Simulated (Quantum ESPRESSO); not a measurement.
**Run report: NbRu, relaxation of cell and atoms (part 1 of 4)**

- system: NbRu (P4/mmm, 2 atoms in the cell)
- method: Kohn-Sham DFT of a periodic cell, PBEsol, PseudoDojo 0.4.1 SR PBEsol standard, no spin polarisation (Quantum ESPRESSO 7.5)

The structure derives from an entry of the Crystallography Open Database.

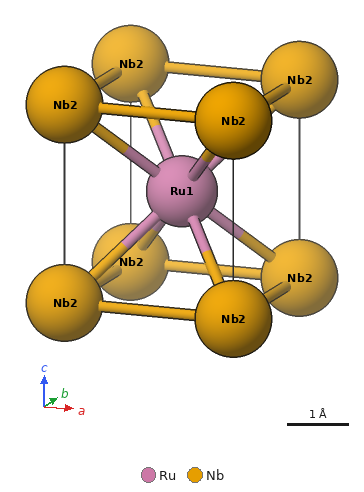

**Figure 1.** The structure (ball-and-stick view of the cell of the calculation, seen slightly off an axis; atoms are numbered from 1 in the order of the input).

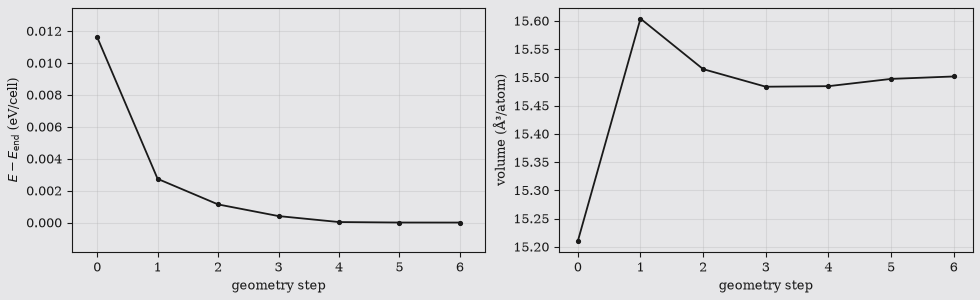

**Figure 2.** Progress of the relaxation, step by step (steps are counted from 0).

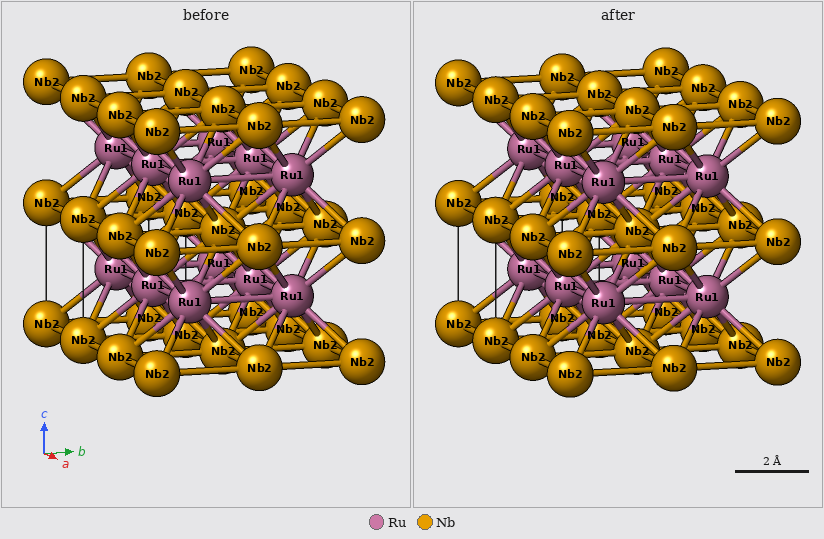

**Figure 3.** Before (left) and after (right) the relaxation, at one scale (ball-and-stick view of the cell of the calculation, repeated 3 × 2 × 2, seen slightly off an axis). No atom moves by more than 0.005 Å relative to the cell. The drawn cell changes as follows: a = b 3.000 → 3.036 Å (+1.2 %), c 3.380 → 3.364 Å (−0.5 %); the volume changes by +1.9 %. Distances before and after: Ru1–Ru1 3.000 → 3.036 Å, Nb2–Nb2 3.000 → 3.036 Å, Ru1–Nb2 2.712 → 2.727 Å. The space group stays P4/mmm (No. 123). The energy falls by 11.6 meV per cell of the calculation in 6 geometry steps. All forces vanish by symmetry, so only the cell relaxes. (Atoms are counted from 1 in the order of the input.)

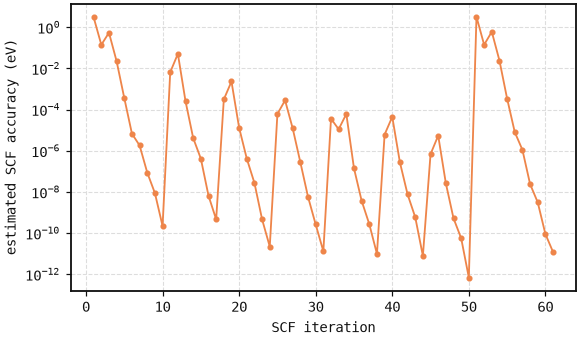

**Figure 4.** Convergence of the self-consistent field: estimated SCF accuracy against the iteration. The field takes 61 iterations in all.

The input that produced these results follows, with the program's output.

## Input
```
&CONTROL
  calculation = 'vc-relax'
  prefix = 'pwscf'
  outdir = './tmp'
  pseudo_dir = './pseudo'
  tprnfor = .true.
  tstress = .true.
  disk_io = 'low'
  nstep = 40
  forc_conv_thr = 0.0004
  etot_conv_thr = 1d-05
/
&SYSTEM
  ibrav = 0
  nat = 2
  ntyp = 2
  ecutwfc = 84
  nbnd = 22
  occupations = 'smearing'
  smearing = 'fd'
  degauss = 0.00367493
/
&ELECTRONS
  conv_thr = 4d-10
  electron_maxstep = 120
  mixing_beta = 0.5
/
&IONS
  ion_dynamics = 'bfgs'
/
&CELL
  cell_dynamics = 'bfgs'
  press = 0
  press_conv_thr = 0.3
/
ATOMIC_SPECIES
Ru   101.0700 Ru.upf
Nb    92.9064 Nb.upf
CELL_PARAMETERS angstrom
   3.0000000000    0.0000000000    0.0000000000
   0.0000000000    3.0000000000    0.0000000000
   0.0000000000    0.0000000000    3.3800000000
ATOMIC_POSITIONS crystal
Ru     0.5000000000    0.5000000000    0.5000000000
Nb     0.0000000000    0.0000000000    0.0000000000
K_POINTS automatic
9 9 8 0 0 0
```

Run as:
```bash
OMP_NUM_THREADS=1 mpirun -n 2 pw.x -nk 2 -in pw.in > pw.out
```

## What the program printed
```
This program is part of the open-source Quantum ESPRESSO suite
     for quantum simulation of materials; please cite
         "P. Giannozzi et al., J. Phys.:Condens. Matter 21 395502 (2009);
         "P. Giannozzi et al., J. Phys.:Condens. Matter 29 465901 (2017);
         "P. Giannozzi et al., J. Chem. Phys. 152 154105 (2020);
          URL
     in publications or presentations arising from this work. More details at

     Message from routine setup:
     using ibrav=0 with symmetry is DISCOURAGED, use correct ibrav instead

     K-points division:     npool     =       2
     Subspace diagonalization in iterative solution of the eigenvalue problem:
     a serial algorithm will be used

     G-vector sticks info
     --------------------
     sticks:   dense  smooth     PW     G-vecs:    dense   smooth      PW
     Sum         861     861    253                21393    21393    3497

     Using Slab Decomposition

     bravais-lattice index     =            0
     lattice parameter (alat)  =       5.6692  a.u.
     unit-cell volume          =     205.2843 (a.u.)^3
     number of atoms/cell      =            2
     number of atomic types    =            2
     number of electrons       =        29.00
     number of Kohn-Sham states=           22
     kinetic-energy cutoff     =      84.0000  Ry
     charge density cutoff     =     336.0000  Ry
     scf convergence threshold =      4.0E-10
     mixing beta               =       0.5000
     number of iterations used =            8  plain     mixing
     energy convergence thresh.=      1.0E-05
     force convergence thresh. =      4.0E-04
     press convergence thresh. =      3.0E-01
     Exchange-correlation= PBESOL
                           (   1   4  10   8   0   0   0)
     nstep                     =           40

     celldm(1)=   5.669178  celldm(2)=   0.000000  celldm(3)=   0.000000
     celldm(4)=   0.000000  celldm(5)=   0.000000  celldm(6)=   0.000000

     crystal axes: (cart. coord. in units of alat)
               a(1) = (   1.000000   0.000000   0.000000 )
               a(2) = (   0.000000   1.000000   0.000000 )
               a(3) = (   0.000000   0.000000   1.126667 )

     reciprocal axes: (cart. coord. in units 2 pi/alat)
               b(1) = (  1.000000  0.000000  0.000000 )
               b(2) = (  0.000000  1.000000  0.000000 )
               b(3) = (  0.000000  0.000000  0.887574 )

     PseudoPot. # 1 for Ru read from file:
     Ru.upf
     Pseudo is Norm-conserving + core correction, Zval = 16.0
     Generated using ONCVPSP code by D. R. Hamann
     Using radial grid of 1584 points,  6 beta functions with:
                l(1) =   0
                l(2) =   0
                l(3) =   1
                l(4) =   1
                l(5) =   2
                l(6) =   2

     PseudoPot. # 2 for Nb read from file:
     Nb.upf
     Pseudo is Norm-conserving + core correction, Zval = 13.0
     Generated using ONCVPSP code by D. R. Hamann
     Using radial grid of 1660 points,  6 beta functions with:
                l(1) =   0
                l(2) =   0
                l(3) =   1
                l(4) =   1
                l(5) =   2
                l(6) =   2

     atomic species   valence    mass     pseudopotential
     Ru               16.00   101.07000     Ru( 1.00)
     Nb               13.00    92.90640     Nb( 1.00)

     16 Sym. Ops., with inversion, found

   Cartesian axes

     site n.     atom                  positions (alat units)
         1        Ru     tau(   1) = (   0.5000000   0.5000000   0.5633333  )
         2        Nb     tau(   2) = (   0.0000000   0.0000000   0.0000000  )

     number of k points=    75  Fermi-Dirac smearing, width (Ry)=  0.0037
                       cart. coord. in units 2pi/alat
        k(    1) = (   0.0000000   0.0000000   0.0000000), wk =   0.0030864
        k(    2) = (   0.0000000   0.0000000   0.1109467), wk =   0.0061728
        k(    3) = (   0.0000000   0.0000000   0.2218935), wk =   0.0061728
        k(    4) = (   0.0000000   0.0000000   0.3328402), wk =   0.0061728
        k(    5) = (   0.0000000   0.0000000  -0.4437870), wk =   0.0030864
        k(    6) = (   0.0000000   0.1111111   0.0000000), wk =   0.0123457
        k(    7) = (   0.0000000   0.1111111   0.1109467), wk =   0.0246914
        k(    8) = (   0.0000000   0.1111111   0.2218935), wk =   0.0246914
        k(    9) = (   0.0000000   0.1111111   0.3328402), wk =   0.0246914
        k(   10) = (   0.0000000   0.1111111  -0.4437870), wk =   0.0123457
        k(   11) = (   0.0000000   0.2222222   0.0000000), wk =   0.0123457
        k(   12) = (   0.0000000   0.2222222   0.1109467), wk =   0.0246914
        k(   13) = (   0.0000000   0.2222222   0.2218935), wk =   0.0246914
        k(   14) = (   0.0000000   0.2222222   0.3328402), wk =   0.0246914
        k(   15) = (   0.0000000   0.2222222  -0.4437870), wk =   0.0123457
        k(   16) = (   0.0000000   0.3333333   0.0000000), wk =   0.0123457
        k(   17) = (   0.0000000   0.3333333   0.1109467), wk =   0.0246914
        k(   18) = (   0.0000000   0.3333333   0.2218935), wk =   0.0246914
        k(   19) = (   0.0000000   0.3333333   0.3328402), wk =   0.0246914
        k(   20) = (   0.0000000   0.3333333  -0.4437870), wk =   0.0123457
        k(   21) = (   0.0000000   0.4444444   0.0000000), wk =   0.0123457
        k(   22) = (   0.0000000   0.4444444   0.1109467), wk =   0.0246914
        k(   23) = (   0.0000000   0.4444444   0.2218935), wk =   0.0246914
        k(   24) = (   0.0000000   0.4444444   0.3328402), wk =   0.0246914
        k(   25) = (   0.0000000   0.4444444  -0.4437870), wk =   0.0123457
        k(   26) = (   0.1111111   0.1111111   0.0000000), wk =   0.0123457
        k(   27) = (   0.1111111   0.1111111   0.1109467), wk =   0.0246914
        k(   28) = (   0.1111111   0.1111111   0.2218935), wk =   0.0246914
        k(   29) = (   0.1111111   0.1111111   0.3328402), wk =   0.0246914
        k(   30) = (   0.1111111   0.1111111  -0.4437870), wk =   0.0123457
        k(   31) = (   0.1111111   0.2222222   0.0000000), wk =   0.0246914
        k(   32) = (   0.1111111   0.2222222   0.1109467), wk =   0.0493827
        k(   33) = (   0.1111111   0.2222222   0.2218935), wk =   0.0493827
        k(   34) = (   0.1111111   0.2222222   0.3328402), wk =   0.0493827
        k(   35) = (   0.1111111   0.2222222  -0.4437870), wk =   0.0246914
        k(   36) = (   0.1111111   0.3333333   0.0000000), wk =   0.0246914
        k(   37) = (   0.1111111   0.3333333   0.1109467), wk =   0.0493827
        k(   38) = (   0.1111111   0.3333333   0.2218935), wk =   0.0493827
        k(   39) = (   0.1111111   0.3333333   0.3328402), wk =   0.0493827
        k(   40) = (   0.1111111   0.3333333  -0.4437870), wk =   0.0246914
        k(   41) = (   0.1111111   0.4444444   0.0000000), wk =   0.0246914
        k(   42) = (   0.1111111   0.4444444   0.1109467), wk =   0.0493827
        k(   43) = (   0.1111111   0.4444444   0.2218935), wk =   0.0493827
        k(   44) = (   0.1111111   0.4444444   0.3328402), wk =   0.0493827
        k(   45) = (   0.1111111   0.4444444  -0.4437870), wk =   0.0246914
        k(   46) = (   0.2222222   0.2222222   0.0000000), wk =   0.0123457
        k(   47) = (   0.2222222   0.2222222   0.1109467), wk =   0.0246914
        k(   48) = (   0.2222222   0.2222222   0.2218935), wk =   0.0246914
        k(   49) = (   0.2222222   0.2222222   0.3328402), wk =   0.0246914
        k(   50) = (   0.2222222   0.2222222  -0.4437870), wk =   0.0123457
        k(   51) = (   0.2222222   0.3333333   0.0000000), wk =   0.0246914
        k(   52) = (   0.2222222   0.3333333   0.1109467), wk =   0.0493827
        k(   53) = (   0.2222222   0.3333333   0.2218935), wk =   0.0493827
        k(   54) = (   0.2222222   0.3333333   0.3328402), wk =   0.0493827
        k(   55) = (   0.2222222   0.3333333  -0.4437870), wk =   0.0246914
        k(   56) = (   0.2222222   0.4444444   0.0000000), wk =   0.0246914
        k(   57) = (   0.2222222   0.4444444   0.1109467), wk =   0.0493827
        k(   58) = (   0.2222222   0.4444444   0.2218935), wk =   0.0493827
        k(   59) = (   0.2222222   0.4444444   0.3328402), wk =   0.0493827
        k(   60) = (   0.2222222   0.4444444  -0.4437870), wk =   0.0246914
        k(   61) = (   0.3333333   0.3333333   0.0000000), wk =   0.0123457
        k(   62) = (   0.3333333   0.3333333   0.1109467), wk =   0.0246914
        k(   63) = (   0.3333333   0.3333333   0.2218935), wk =   0.0246914
        k(   64) = (   0.3333333   0.3333333   0.3328402), wk =   0.0246914
        k(   65) = (   0.3333333   0.3333333  -0.4437870), wk =   0.0123457
        k(   66) = (   0.3333333   0.4444444   0.0000000), wk =   0.0246914
        k(   67) = (   0.3333333   0.4444444   0.1109467), wk =   0.0493827
        k(   68) = (   0.3333333   0.4444444   0.2218935), wk =   0.0493827
        k(   69) = (   0.3333333   0.4444444   0.3328402), wk =   0.0493827
        k(   70) = (   0.3333333   0.4444444  -0.4437870), wk =   0.0246914
        k(   71) = (   0.4444444   0.4444444   0.0000000), wk =   0.0123457
        k(   72) = (   0.4444444   0.4444444   0.1109467), wk =   0.0246914
        k(   73) = (   0.4444444   0.4444444   0.2218935), wk =   0.0246914
        k(   74) = (   0.4444444   0.4444444   0.3328402), wk =   0.0246914
        k(   75) = (   0.4444444   0.4444444  -0.4437870), wk =   0.0123457

     Dense  grid:    21393 G-vectors     FFT dimensions: (  36,  36,  40)

     Initial potential from superposition of free atoms

     starting charge      28.9972, renormalised to      29.0000
     Starting wfcs are   20 randomized atomic wfcs +    2 random wfcs

     Self-consistent Calculation

     iteration #  1     ecut=    84.00 Ry     beta= 0.50
     Davidson diagonalization with overlap
     ethr =  1.00E-02,  avg # of iterations =  3.3

     Threshold (ethr) on eigenvalues was too large:
     Diagonalizing with lowered threshold

     Davidson diagonalization with overlap
     ethr =  7.42E-04,  avg # of iterations =  1.0

     total energy              =    -326.54311037 Ry
     estimated scf accuracy    <       0.22224768 Ry

     iteration #  2     ecut=    84.00 Ry     beta= 0.50
     Davidson diagonalization with overlap
     ethr =  7.66E-04,  avg # of iterations =  2.2

     total energy              =    -326.57375038 Ry
     estimated scf accuracy    <       0.00994922 Ry

     iteration #  3     ecut=    84.00 Ry     beta= 0.50
     Davidson diagonalization with overlap
     ethr =  3.43E-05,  avg # of iterations =  3.4

     total energy              =    -326.57110457 Ry
     estimated scf accuracy    <       0.03998517 Ry

     iteration #  4     ecut=    84.00 Ry     beta= 0.50
     Davidson diagonalization with overlap
     ethr =  3.43E-05,  avg # of iterations =  1.9

     total energy              =    -326.57578366 Ry
     estimated scf accuracy    <       0.00164308 Ry

     iteration #  5     ecut=    84.00 Ry     beta= 0.50
     Davidson diagonalization with overlap
     ethr =  5.67E-06,  avg # of iterations =  1.5

     total energy              =    -326.57591273 Ry
     estimated scf accuracy    <       0.00002645 Ry

     iteration #  6     ecut=    84.00 Ry     beta= 0.50
     Davidson diagonalization with overlap
     ethr =  9.12E-08,  avg # of iterations =  2.3

     total energy              =    -326.57591900 Ry
     estimated scf accuracy    <       0.00000049 Ry

     iteration #  7     ecut=    84.00 Ry     beta= 0.50
     Davidson diagonalization with overlap
     ethr =  1.71E-09,  avg # of iterations =  2.0

     total energy              =    -326.57591903 Ry
     estimated scf accuracy    <       0.00000013 Ry

     iteration #  8     ecut=    84.00 Ry     beta= 0.50
     Davidson diagonalization with overlap
     ethr =  4.37E-10,  avg # of iterations =  2.0

     total energy              =    -326.57591906 Ry
     estimated scf accuracy    <          6.3E-09 Ry

     iteration #  9     ecut=    84.00 Ry     beta= 0.50
     Davidson diagonalization with overlap
     ethr =  2.18E-11,  avg # of iterations =  2.0

     total energy              =    -326.57591906 Ry
     estimated scf accuracy    <          6.4E-10 Ry

     iteration # 10     ecut=    84.00 Ry     beta= 0.50
     Davidson diagonalization with overlap
     ethr =  2.20E-12,  avg # of iterations =  1.1

     End of self-consistent calculation

          k = 0.0000 0.0000 0.0000 (  2695 PWs)   bands (ev):

   -51.0341 -33.4151 -21.1042 -20.9861 -20.9861  -9.4156  -9.2186  -9.2186
    14.2276  15.8051  16.0780  19.3894  19.3894  20.4185  22.0087  23.4834
    25.6137  25.8228  25.8228  28.7054  31.8450  31.8450

          k = 0.0000 0.0000 0.1109 (  2667 PWs)   bands (ev):

   -51.0336 -33.4145 -21.1077 -20.9847 -20.9847  -9.4548  -9.2206  -9.2206
    14.5260  16.0263  16.2241  19.4515  19.4515  20.5019  21.6634  23.4308
    25.1687  25.1687  25.4452  27.9314  32.8221  32.8221

          k = 0.0000 0.0000 0.2219 (  2683 PWs)   bands (ev):

   -51.0323 -33.4129 -21.1159 -20.9812 -20.9812  -9.5485  -9.2253  -9.2253
    15.3506  16.6008  16.6499  19.6420  19.6420  20.7253  20.7963  23.1646
    23.9322  23.9322  25.0231  26.3607  35.0039  35.0039

          k = 0.0000 0.0000 0.3328 (  2682 PWs)   bands (ev):

   -51.0311 -33.4113 -21.1241 -20.9778 -20.9778  -9.6408  -9.2299  -9.2299
    16.4536  17.2212  17.2961  19.7534  19.9322  19.9322  20.9925  22.4694
    22.8544  22.8544  24.5659  25.1527  37.5543  37.5547

          k = 0.0000 0.0000-0.4438 (  2666 PWs)   bands (ev):

   -51.0305 -33.4106 -21.1274 -20.9763 -20.9763  -9.6786  -9.2319  -9.2319
    17.1895  17.3759  17.7931  19.1028  20.1146  20.1146  21.1226  21.9340
    22.3895  22.3895  24.3595  24.7727  36.9371  38.5906

          k = 0.0000 0.1111 0.0000 (  2679 PWs)   bands (ev):

   -51.0323 -33.4087 -21.1006 -21.0068 -20.9834  -9.4140  -9.3000  -9.2149
    14.5277  15.9900  16.3096  19.3289  19.4961  20.3358  22.0570  23.3287
    24.6812  24.9802  25.6140  30.1264  30.9943  32.8034

          k = 0.0000 0.1111 0.1109 (  2678 PWs)   bands (ev):

   -51.0318 -33.4078 -21.1051 -21.0058 -20.9821  -9.4520  -9.2989  -9.2162
    14.8041  16.2028  16.4534  19.3634  19.4515  20.4920  21.8030  23.2830
    24.1307  24.3400  25.7304  29.1505  31.9816  33.5069

          k = 0.0000 0.1111 0.2219 (  2680 PWs)   bands (ev):

   -51.0305 -33.4057 -21.1156 -21.0037 -20.9788  -9.5405  -9.2988  -9.2195
    15.5582  16.7040  16.9138  19.4391  19.4577  20.7282  21.1811  22.7811
    23.4267  23.4812  25.4550  27.3215  33.9578  35.3186

          k = 0.0000 0.1111 0.3328 (  2668 PWs)   bands (ev):

   -51.0293 -33.4035 -21.1255 -21.0021 -20.9755  -9.6266  -9.2998  -9.2227
    16.5426  17.2211  17.5678  19.3324  19.6344  20.6451  20.6648  21.8432
    23.1479  23.2048  24.9114  25.6496  35.8564  36.9483

          k = 0.0000 0.1111-0.4438 (  2668 PWs)   bands (ev):

   -51.0288 -33.4026 -21.1295 -21.0016 -20.9742  -9.6617  -9.3004  -9.2241
    17.1890  17.3812  17.9348  19.0447  19.8450  20.3925  20.6023  21.3864
    23.1322  23.2182  24.5827  24.9177  36.3464  36.6106

          k = 0.0000 0.2222 0.0000 (  2671 PWs)   bands (ev):

   -51.0277 -33.3926 -21.0915 -21.0587 -20.9766  -9.5017  -9.4100  -9.2054
    15.3536  16.4592  16.9697  19.2119  19.7974  20.1524  21.7450  23.0565
    23.3702  23.7768  25.0622  29.2700  32.5772  34.9740

          k = 0.0000 0.2222 0.1109 (  2681 PWs)   bands (ev):

   -51.0272 -33.3910 -21.0993 -21.0582 -20.9755  -9.5030  -9.4352  -9.2052
    15.5452  16.6176  17.1244  19.2310  19.4361  20.4768  21.7870  22.6434
    23.2847  23.3437  25.4915  29.6370  31.8149  35.2699

          k = 0.0000 0.2222 0.2219 (  2668 PWs)   bands (ev):

   -51.0260 -33.3873 -21.1153 -21.0598 -20.9727  -9.5316  -9.4699  -9.2048
    16.0182  16.8967  17.6662  19.1273  19.3532  20.4250  21.7092  21.9343
    23.1735  23.2381  25.7843  28.5577  32.3713  36.2694

          k = 0.0000 0.2222 0.3328 (  2657 PWs)   bands (ev):

   -51.0248 -33.3836 -21.1294 -21.0632 -20.9699  -9.5921  -9.4719  -9.2044
    16.5322  17.0572  18.4175  19.0845  19.6030  19.8859  21.2290  21.6466
    23.3492  23.8361  25.5099  26.5317  33.9197  35.5148

          k = 0.0000 0.2222-0.4438 (  2666 PWs)   bands (ev):

   -51.0243 -33.3821 -21.1349 -21.0650 -20.9688  -9.6191  -9.4704  -9.2042
    16.8254  17.0270  18.7690  19.2633  19.4546  19.8305  21.0303  21.4095
    23.8931  24.4224  25.0509  25.2497  34.6824  35.1221

          k = 0.0000 0.3333 0.0000 (  2676 PWs)   bands (ev):
```

The PBEsol cell relaxation behind this (2 atoms in its input) took 1.7 min of wall time on 2 MPI ranks of Intel Xeon 6975P-C (Granite Rapids). The host was shared with other jobs.
